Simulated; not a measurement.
**Run report: TiSe2, geometry relaxation**

TiSe2 (P-3m1, 3 atoms in the cell), computed with DFT LDA, scalar-relativistic, plane waves, PAW, no spin polarisation.

The structure derives from an entry of the Crystallography Open Database. Figures and captions count atoms from 1; the log counts them from 0 in places.

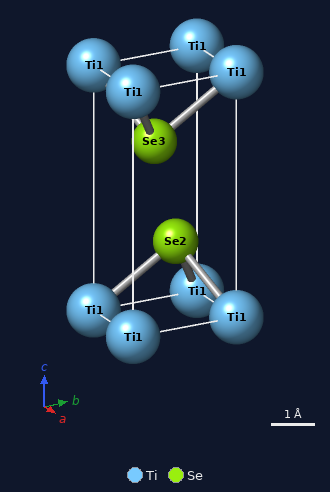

The starting structure (ball-and-stick view of the cell of the calculation, seen slightly off an axis; atoms are numbered from 1 in the order of the input).

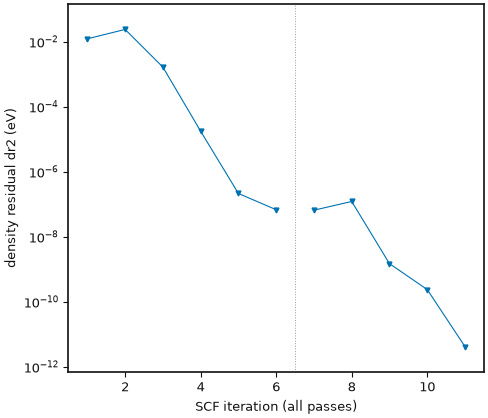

Convergence of the self-consistent field: density residual dr2 against the SCF iteration. The dotted lines part the SCF passes of the relaxation: geometry steps, rejected trials and re-solves on a re-selected basis. The passes take 6 and 5 iterations.

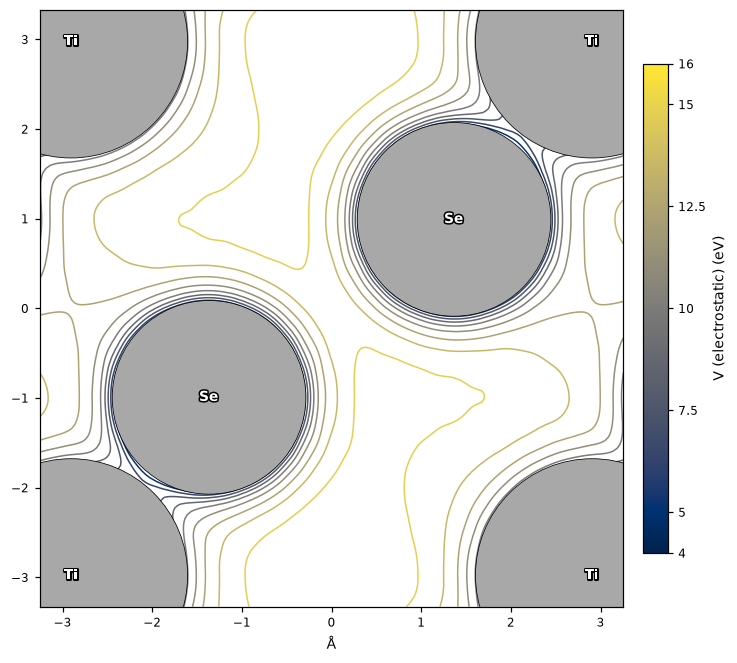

Electrostatic potential energy of an electron on the (110) plane of the conventional cell. Grey discs, where drawn, cover atomic cores. Atoms in the plane: Ti and Se. Outside the cores the potential energy rises away from the atoms and is highest about 2.3 Å from the nearest atoms; outside the discs it spans about 11 eV, and its zero is arbitrary. The plotted fields are those of the smooth pseudo-waves, so they aren't physical inside the PAW spheres.

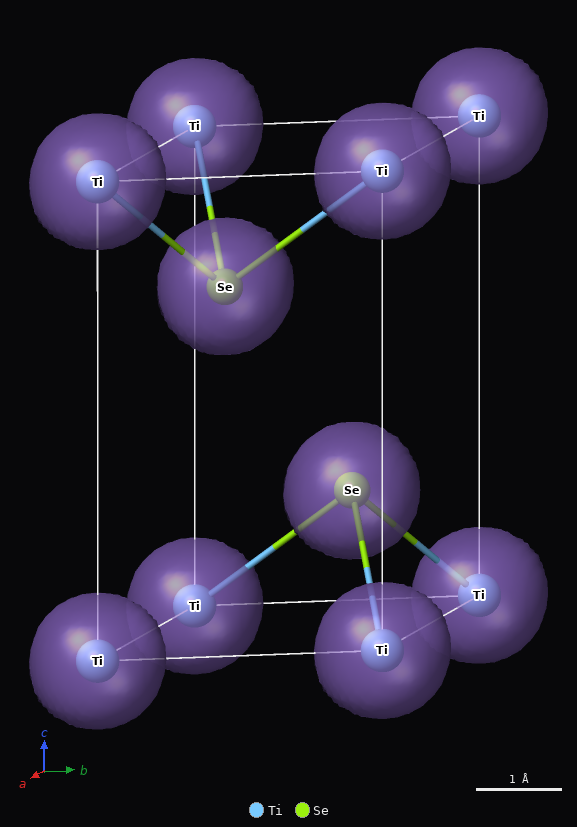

Isosurface of the valence pseudo-density at 1 e/Å³ (purple), seen slightly off an axis. Sticks mark near contacts. The outline is the cell set on symmetry axes. At this value the density breaks into separate islands; it holds about 70 % of the electrons treated as valence (semicore included). It is pinched off along the Ti–Se (2.51 Å) contacts. On the grid the lowest density along these lines, outside the cores, is 0.42 e/Å³ (Ti–Se, 2.51 Å).

These pictures come from the run below.

Input file
```yaml
crystal:
  lattice:
    - [3.4376620615, 0.0, 0.0]
    - [-1.7188310307, 2.9771026749, 0.0]
    - [0.0, 0.0, 5.8101770147]
  atoms:
    - { symbol: Ti, position: [0.0, 0.0, 0.0] }
    - { symbol: Se, position: [0.3333333333, 0.6666666667, 0.2648392146] }
    - { symbol: Se, position: [0.6666666667, 0.3333333333, 0.7351607854] }
basis:
  ecutwfc: 420
kpoints:
  mp_grid: { grid: [15, 15, 8] }
hamiltonian:
  xc: lda
scf:
  occupations: { method: gaussian, width: 0.1 }
output:
  forces: true
  stress: true
  eigenvalues: true
  write_density: true
  write_potential: true
  elf: true
  volumetric_format: npy
relax:
  adjacent_minimum: "off"
  f_tol: 0.005
  max_steps: 80
  cell: { stress_tol: 0.05 }
```

Run as:
```bash
dft run input.yaml --threads 2 --pin off --max-ram 5120MiB --backend cpu --events-out ev --progress --plain --runs-dir out
```

What the program printed
```
Engine: dft, x86_64-unknown-linux-gnu
Pseudopotentials: kind: paw
Pseudopotential: Ti, paw, valence charge 12, recommended cutoff 420 eV (normal), Ti.paw
Pseudopotential: Se, paw, valence charge 16, recommended cutoff 420 eV (normal), Se.paw
Functional definition: SPW92
  exchange = slater_x
  correlation = pw_c
Crystal: 3 atoms, lattice volume = 59.463 Å³
Basis set: ecut = 420 eV, 1135 PW (Γ)
Bands: 27, of which v1, the nominal top of the filled ones, is band 22 counted from 1 (21 counted from 0)
Symmetry: 12 space group operations
Space group: P-3m1 (ITA 164), of the structure as read, at distance tolerance 3.9e-5 Å
k-points: 192 of 1800
Non-local potential: Ti, projectors of the file, l = 0: 3, l = 1: 2, l = 2: 3, l = 3: 1
Non-local potential: Se, projectors of the file, l = 0: 2, l = 1: 2, l = 2: 3, l = 3: 1
PAW form: soft (Blöchl's): semilocal exchange-correlation on the pseudo side does not see the compensation charge
PAW frozen core: Ti, regenerated for the run's functional, and the local potential with it (the file was generated under x = pbe(κ = 0.804, μ = 0.2195149727645171), c = pbe(β = 0.06672455060314922))
PAW frozen core: Se, regenerated for the run's functional, and the local potential with it (the file was generated under x = pbe(κ = 0.804, μ = 0.2195149727645171), c = pbe(β = 0.06672455060314922))
PAW one-centre angular grid: Ti, 590 points (default); XC on 64 Gauss nodes
PAW one-centre angular grid: Se, 590 points (default); XC on 64 Gauss nodes
Initial density: superposition of atomic densities (neutral atoms: chi_scale 0, normalization atom), corrected by the library's trained network
Initial wavefunctions: pseudopotential atomic-orbital guess
Functional: x = slater, c = lda
SCF iter   1: F=—  HF=-13220.304954 eV  |F-HF|=—  |Δ(HF+E_count)|=         —  Δρ=5.57e-3  dr2=1.23e-2  ethr=1.77e-3  ⟨swp⟩=5.1  Hψ=18709  notcnv=0
preconditioner: auto → LDOS  [metal: Δε(μ)=0.019 eV  Ē_g=7.528 eV  σ=0.100 eV  W_gap=0.11  n_scr=22 (ndim 8)  ℏωp=19.3 eV  f_vac=0.015  D(μ)=0.95/eV (n_scr^D=2)  β→1.0]
SCF iter   2: F=—  HF=-13220.306404 eV  |F-HF|=—  |Δ(HF+E_count)|=   1.45e-3  Δρ=4.49e-3  dr2=2.39e-2  ethr=2.80e-5  ⟨swp⟩=3.0  Hψ=11781  notcnv=0  defer=119
SCF iter   3: F=—  HF=-13220.303844 eV  |F-HF|=—  |Δ(HF+E_count)|=   2.56e-3  Δρ=1.10e-3  dr2=1.66e-3  ethr=2.80e-5  ⟨swp⟩=2.0  Hψ=6920  notcnv=0  defer=119
SCF iter   4: F=—  HF=-13220.303668 eV  |F-HF|=—  |Δ(HF+E_count)|=   1.76e-4  Δρ=1.53e-4  dr2=1.77e-5  ethr=3.77e-6  ⟨swp⟩=2.0  Hψ=5814  notcnv=0  defer=119
SCF iter   5: F=—  HF=-13220.303655 eV  |F-HF|=—  |Δ(HF+E_count)|=   1.30e-5  Δρ=1.88e-5  dr2=2.15e-7  ethr=4.01e-8  ⟨swp⟩=2.0  Hψ=9103  notcnv=0  defer=118
SCF iter   6: F=-13220.303654 eV  HF=-13220.303654 eV  |F-HF|=6.38e-8  |Δ(HF+E_count)|=   8.70e-8  Δρ=9.89e-6  dr2=6.81e-8  ethr=2.27e-10  ⟨swp⟩=10.0  Hψ=35508  notcnv=0
SCF 1 converged in 6 iterations: F = -13220.303654 eV  dr2 = 6.81e-8
  Residual-converged pass: ⟨swp⟩=1.0  Hψ=5953  notcnv=0  max |occ|·‖R‖ = 7.1e-9 eV (tolerance 1.0e-8 eV)  dr2=6.81e-8  dr2_onsite=1.49e-8  max |Δocc| = 7.0e-11
  greatest PAW one-centre occupation: 1.000 electrons in one spin orbital (limit 2), on the Se atom at site 2 (counted from 0), in its partial waves of l = 2
relax step   1: F+E_penalty+E_count = -13220.30365439 eV  Δ(F+E_penalty+E_count) = +0.000e0 eV  max|allowed force component| = 1.989e-3 eV/Å  Δτ_max = 0.0000 Å  P = -0.016 GPa  Ω = 59.463 Å³  (6 SCF iters, dr2 threshold 1.00e-7 eV, accepted)
Initial density: handed on by an earlier stage of this run
Initial wavefunctions: pseudopotential atomic-orbital guess (no wavefunctions were taken with the density)
iter 1 solved again at ethr=1.03e-7 eV; its pass at ethr=3.10e-3 eV (dr2=4.53e-5 eV) is discarded
SCF iter   1: F=—  HF=-13220.303655 eV  |F-HF|=—  |Δ(HF+E_count)|=         —  Δρ=9.75e-6  dr2=6.58e-8  ethr=1.03e-7  ⟨swp⟩=3.0  Hψ=31160  notcnv=0
preconditioner: auto → LDOS  [metal: Δε(μ)=0.015 eV  Ē_g=7.504 eV  σ=0.100 eV  W_gap=0.09  n_scr=22 (ndim 8)  ℏωp=19.3 eV  f_vac=0.015  D(μ)=1.00/eV (n_scr^D=2)  β→1.0]
SCF iter   2: F=—  HF=-13220.303654 eV  |F-HF|=—  |Δ(HF+E_count)|=   3.83e-7  Δρ=1.20e-5  dr2=1.22e-7  ethr=1.50e-10  ⟨swp⟩=2.1  Hψ=9437  notcnv=0
SCF iter   3: F=—  HF=-13220.303654 eV  |F-HF|=—  |Δ(HF+E_count)|=   2.42e-8  Δρ=1.14e-6  dr2=1.49e-9  ethr=1.50e-10  ⟨swp⟩=3.0  Hψ=9597  notcnv=0
SCF iter   4: F=—  HF=-13220.303654 eV  |F-HF|=—  |Δ(HF+E_count)|=  1.27e-10  Δρ=3.22e-7  dr2=2.38e-10  ethr=3.40e-12  ⟨swp⟩=2.0  Hψ=6325  notcnv=0
SCF iter   5: F=-13220.303654 eV  HF=-13220.303654 eV  |F-HF|=7.28e-12  |Δ(HF+E_count)|=  5.46e-11  Δρ=7.70e-8  dr2=4.17e-12  ethr=1.00e-12  ⟨swp⟩=4.0  Hψ=24576  notcnv=0
SCF 2 converged in 5 iterations: F = -13220.303654 eV  dr2 = 4.17e-12
relax step   2: F+E_penalty+E_count = -13220.30365444 eV  Δ(F+E_penalty+E_count) = -5.071e-8 eV  max|allowed force component| = 2.029e-3 eV/Å  Δτ_max = 0.0000 Å  P = -0.016 GPa  Ω = 59.463 Å³  stress off target by 2.49e-2 GPa  SCF on the basis re-selected at this cell (its energy is not comparable with the rows above)  (5 SCF iters)
basis re-selected at this cell: Δ(F+E_penalty+E_count) = -5.071e-8 eV, ΔP = -0.000 GPa vs the last step (what re-selecting the basis moved, of the pressure what is left beyond the Pulay correction that the steps carried, after the strain that the cell walked since its last selection, with what the two solves' SCF thresholds leave and, on support functions, any second-order correction that the steps lacked; it is no measure of the basis error at this ecutwfc). This SCF's stress stands 2.49e-2 GPa from its target on what of the cell is left free (relax.cell.stress_tol is 5.00e-2 GPa) and its largest allowed force component is 2.03e-3 eV/Å (relax.f_tol is 5.00e-3 eV/Å): within both
SCF converged after 5 iterations
Free energy (F): -13220.303654 eV
Harris-Foulkes:  -13220.303654 eV  (|F-HF|=7.28e-12)
Internal energy: -13220.298671 eV  (E = F + TS)
E sigma→0 (E₀):  -13220.301163 eV
Entropy (-TS):   -0.004983 eV (-1.661 meV/atom)
Fermi energy:    10.720126 eV
--- Per-component energies (eV) ---
  E_band       = -878.162890
  E_kinetic    = 513.627224
  E_local      = -5456.381680  (includes V_loc(G=0)·N_el)
  E_nonlocal   = -1167.640403
  E_hartree    = 2648.543849
  E_xc         = -306.272148
  E_vxc        = -321.750852  (∫ρ·V_xc dr)
  E_paw        = -4652.014161  (= ΣΔE_a)
  E_vpaw       = 256.896320  (= ΣTr[D̂ρ^β])
  E_aug_tail   = -0.001084  (compensation charges beyond the density's cutoff)
  E_ewald      = -4804.920943
  E_core_change = 4.760675  (= ΣΔE_core)
  E_smearing   = -0.004983  (= −TS)
  E_closure    = -0.000000  (closes the sum)
  Σ components = -13220.303654   (vs F -13220.303654, Δ=0.00e0)
--- Forces (eV/Å), atoms counted from 1 ---
  atom   1  Ti     0.00000000     0.00000000    -0.00000000
  atom   2  Se     0.00000000     0.00000000    -0.00202873
  atom   3  Se     0.00000000    -0.00000000     0.00202873
  max |Σ_I F_I| component: 2.31e-18 eV/Å
--- Stress (GPa, compression-positive) ---
       -0.011632       0.000000      -0.000000
       -0.000000      -0.011632      -0.000000
       -0.000000      -0.000000      -0.024904
  P = ⅓ Tr σ = -0.0161 GPa (-0.161 kbar)
--- Band table (eV; the first three rows and the last of 192) ---
  k-point 0: bands = ["-46.0483", "-36.8128", "-36.8128", "-36.8124", "-36.8124", "-36.8043", "-36.8043", "-36.8037", "-36.8037", "-36.8005", "-36.7999", "-22.6174", "-22.5829", "-22.5829", "-3.6857", "-1.9734", "4.8714", "8.4726", "8.4726", "11.1761", "11.2616", "11.2616", "11.2768", "11.4644", "11.4644", "14.2241", "14.2241"]
  k-point 1: bands = ["-46.0483", "-36.8129", "-36.8129", "-36.8123", "-36.8123", "-36.8043", "-36.8043", "-36.8037", "-36.8037", "-36.8005", "-36.7999", "-22.6174", "-22.5829", "-22.5829", "-3.6375", "-2.0633", "5.0528", "8.4840", "8.4840", "10.4564", "11.2568", "11.2568", "11.4131", "11.4131", "11.7080", "14.2975", "14.2975"]
  k-point 2: bands = ["-46.0483", "-36.8131", "-36.8131", "-36.8121", "-36.8121", "-36.8042", "-36.8042", "-36.8037", "-36.8037", "-36.8004", "-36.8000", "-22.6175", "-22.5829", "-22.5829", "-3.4965", "-2.3003", "5.5604", "8.5125", "8.5125", "9.4832", "11.2415", "11.2415", "11.2994", "11.2994", "11.9483", "14.4710", "14.4710"]
  k-point 191: bands = ["-46.0355", "-36.8128", "-36.8118", "-36.8118", "-36.8100", "-36.8041", "-36.8041", "-36.8040", "-36.8034", "-36.7987", "-36.7987", "-22.6717", "-22.6717", "-22.5830", "-1.6058", "-1.6058", "6.1171", "6.1171", "6.8270", "7.2300", "8.6113", "8.6113", "12.0269", "12.0269", "12.0342", "14.5624", "14.5624"]
--- Relaxed structure (1 steps of the walk, 1 accepted, 1 SCFs on fresh bases) ---
  F+E_penalty+E_count = -13220.30365444 eV   max|allowed force component| = 2.029e-3 eV/Å   (the final SCF, on the basis selected at the relaxed cell)
  cell:  # Å, volume = 59.4629 Å³
    - [3.4376620615086697, -2.8867488139667172e-11, 0.0]
    - [-1.7188310307293349, 2.9771026749069254, 0.0]
    - [0.0, 0.0, 5.8101770147]
  atoms:
    - { symbol: Ti, position: [0.0, 0.0, 0.0] }
    - { symbol: Se, position: [0.33333333333333326, 0.6666666666666666, 0.2648392146] }
    - { symbol: Se, position: [0.6666666666666665, 0.3333333333333333, 0.7351607854] }
```

Trajectory as extended XYZ (Å, eV, eV/Å), 2 frames, from step=1 to step=2
```
3
Lattice="3.4377 0.0000 0.0000 -1.7188 2.9771 0.0000 0.0000 0.0000 5.8102" Properties=species:S:1:pos:R:3:forces:R:3 step=1 energy=-13220.30365 pressure_GPa=-0.02
Ti    0.0000    0.0000    0.0000    0.0000   0.0000   0.0000
Se    0.0000    1.9847    1.5388    0.0000   0.0000  -0.0020
Se    1.7188    0.9924    4.2714    0.0000   0.0000   0.0020
3
Lattice="3.4377 0.0000 0.0000 -1.7188 2.9771 0.0000 0.0000 0.0000 5.8102" Properties=species:S:1:pos:R:3:forces:R:3 step=2 energy=-13220.30365 pressure_GPa=-0.02
Ti    0.0000    0.0000    0.0000    0.0000   0.0000   0.0000
Se    0.0000    1.9847    1.5388    0.0000   0.0000  -0.0020
Se    1.7188    0.9924    4.2714    0.0000   0.0000   0.0020
```

Key numbers

```tsv
quantity	value
outcome	converged
space group (tolerance 0.01 Å)	P-3m1 (164)
electrons treated	44
free energy	−13220.3037 eV
Fermi energy	10.720 eV
gap on the k-point mesh	none (metallic)
pressure	−0.02 GPa
final volume	59.46 Å³
largest force (length of the vector) at the end	0.002 eV/Å
final cell	a = 3.438 Å, b = 3.438 Å, c = 5.810 Å, α = 90.00°, β = 90.00°, γ = 120.00°
hardware	2 threads of Intel Xeon (Sapphire Rapids), 64 GiB of memory available, shared host
wall time	13 s (CPU time 21 s)
peak memory	0.6 GiB
```
